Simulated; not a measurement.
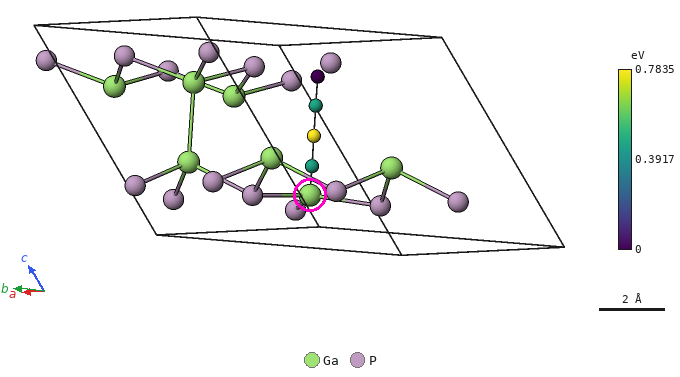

NEB run on a defect cell of composition Ga7P8 with a Ga vacancy (15 atoms in the cell). Images are numbered from 0 (start) to 4 (end). The start is drawn whole; smaller spheres mark the moving atoms (Ga) in the later images, joined by lines and coloured by the energy of the image relative to the start. A ball-and-stick model of the reduced simulation cell (origin moved), seen from a free direction. The moving atom is ringed, with any periodic copies. Lengths and directions refer to the drawn axes. Bonds to atoms that aren't drawn are left out.

All numbers below come from an electronic-structure code, DFT PBE, scalar-relativistic, plane waves, PAW. Settings: plane-wave cutoff 420 eV; k-point mesh 6 × 6 × 4; Gaussian smearing 0.05 eV; 3 movable images; no climbing image; force threshold 0.05 eV/Å; iteration limit 60.

Describe the path and its energy.

It is a vacancy jump: a nearby atom moves into the empty site and leaves its own site empty. A Ga atom travels furthest, 3.71 Å from end to end, along [−1 −1 3], on a straight line. At the highest image its nearest neighbour (P) is 3.09 Å away, against 2.35 Å at the start, and the surrounding atoms stand up to 0.03 Å off the mean of their end positions. The barrier is about 0.78 eV in both directions, with image 2 at the top; the ends have the same energy. The band converged in 4 iterations. The largest component of the band force went from 0.58 to 0.011 eV/Å. No image climbed, so unless symmetry puts the highest image on the saddle point, the true maximum along this path can be higher.

Limits of the set-up: the periodic images lie only 7.8 Å apart, so the values are limited by the cell's size.

The run took 19 min on 4 threads of Arm Neoverse V1 (shared host), peak memory 5.2 GiB.
